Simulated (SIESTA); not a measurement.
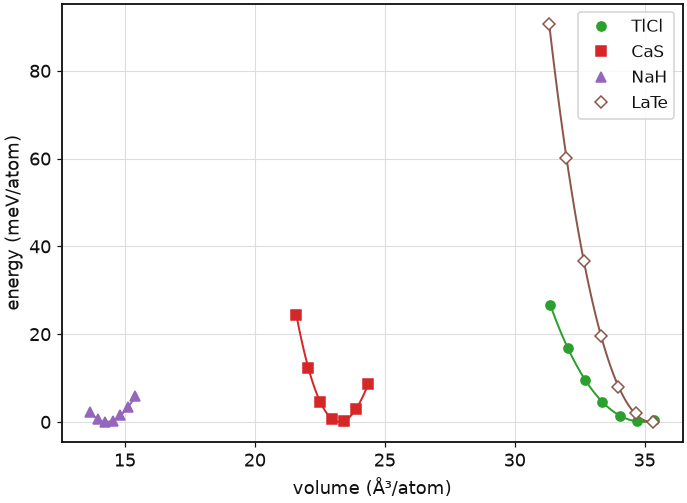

Plotted: energy against volume, with one curve for each compound, for CaS, LaTe, NaH and TlCl (all in space group Fm-3m (No. 225)).

Computed with SIESTA 5.4.2: DFT in numerical atomic orbitals with pseudopotentials, no spin polarisation; energies at scaled volumes of the given cell, shape and fractions fixed, counted from the fit's minimum, third-order Birch-Murnaghan fit. Level: PBE.

occupations Fermi–Dirac; smearing width 0.05 eV; potentials PseudoDojo 0.4 standard, converted to PSML.

Settings that differ: TlCl: k mesh 7×7×7; CaS: k mesh 8×8×8; NaH: k mesh 9×9×9; LaTe: k mesh 7×7×7.

> Order the curves by fitted equilibrium volume, smallest first.

NaH 14.282, CaS 23.261, TlCl 34.944, LaTe 35.261 Å³/atom.

> Order the curves by fitted bulk modulus, smallest first.

TlCl 18.9, NaH 24.4, LaTe 53.1, CaS 57.6 GPa.

Note: the fit and the printed pressures may not fully agree, or the minimum may lie near the end of the range (LaTe); mulliken charges of long orbitals (TlCl, CaS, NaH); spin-orbit coupling left out, heavy elements (TlCl).

Time and hardware: 4 timed runs behind this (PBE equation of state; inputs of 2 atoms) took 1.7 to 11 min of wall time each, on one thread of Arm Neoverse N1 or Arm Neoverse V2. The hosts were shared with other jobs.
